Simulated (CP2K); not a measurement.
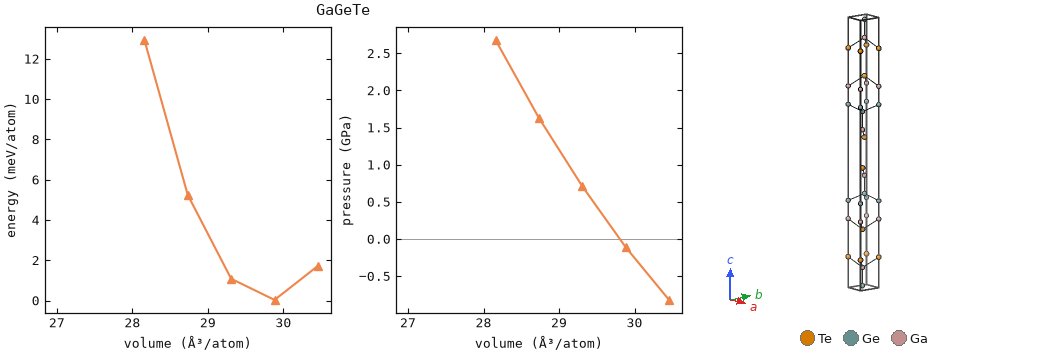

The plot gives the computed energy and pressure against volume for GaGeTe, space group R-3m (No. 166). The conventional cell is drawn beside the plot.

The given structure:
```yaml
crystal:
  lattice:
    - [12.23296, 0.00000, 0.00000]
    - [11.55518, 4.01536, 0.00000]
    - [11.55518, 1.95048, 3.50981]
  atoms:
    - { symbol: Te, position: [0.88637, 0.88637, 0.88637] }
    - { symbol: Te, position: [0.11363, 0.11363, 0.11363] }
    - { symbol: Ge, position: [0.67776, 0.67776, 0.67776] }
    - { symbol: Ge, position: [0.32224, 0.32224, 0.32224] }
    - { symbol: Ga, position: [0.74541, 0.74541, 0.74541] }
    - { symbol: Ga, position: [0.25459, 0.25459, 0.25459] }
```

How it was computed, with CP2K 2026.2: DFT in Gaussian orbitals with a plane-wave density, no spin polarisation; energies at scaled volumes of the given cell, shape and fractions fixed, counted from the fit's minimum, third-order Birch-Murnaghan fit. Level: PBEsol.

k mesh 8×8×8; occupations Fermi–Dirac; smearing width 0.05 eV; potentials GTH PBE with UZH TZVP basis; density cutoff 6123 eV; program settings ngrids 4, basis sets Te TZVP-MOLOPT-PBE-GTH-q6, basis sets Ge TZVP-MOLOPT-PBE-GTH-q4, basis sets Ga TZVP-MOLOPT-PBE-GTH-q13, cutoff ry 450 Ry.

The points at volume 27.01 Å³/atom and 27.58 Å³/atom are left out of the plot. What values does the calculation give there?

```
volume (Å³/atom)  energy (meV/atom)  pressure (GPa)
           27.01              40.85            5.20
           27.58              24.64            3.87
```

Caveats: the atomic fractions, and in a volume scan the shape, are frozen while scaling, which makes layered, chain and framework solids too stiff.

Time and hardware: the PBEsol equation of state behind this (6 atoms in its input) needed 10 min (wall time) on 4 threads of Arm Neoverse V2. The host was shared with other jobs, which can slow a run.
